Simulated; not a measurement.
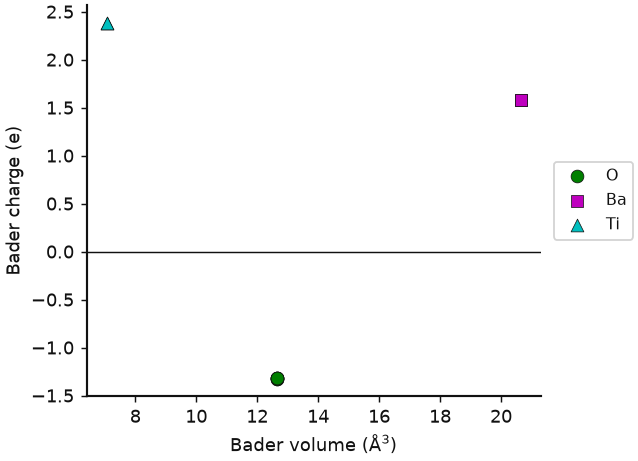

Bader charges of the atoms (positive: electrons lost), against the volumes of their basins.

Structure: BaTiO3, space group Amm2 (No. 38), 10 atoms in the cell, a database entry, rescaled; a = 8.02 Å, b = 4.04 Å, c = 4.04 Å, α = 89.83°, β = 90.00°, γ = 90.00°.

DFT with r2SCAN, PAW plane waves, Ueff = 2.28 eV on Ti d, spin-polarised, 3×5×5 k mesh, 500 eV cutoff, Fermi-Dirac smearing of 0.1 eV.

### Which way does charge flow, and how much?

The Bader charges are Ti +2.38 e, Ba +1.58 e and O −1.32 e. Summed over the cell, Ti gives up most (4.8 e) and O takes most (7.9 e).

### Which atoms take the most room?

Ba has the largest basins, 20.6 Å³ on average, and Ti the smallest, 7.1 Å³.

The atoms aren't at rest in this cell (largest force 0.3 eV/Å), so the relaxed material can differ. The run started without moments.

Run time: the run behind this (10 atoms in its input) needed 51 s on 2 threads (processor not recorded). The program was a development build.
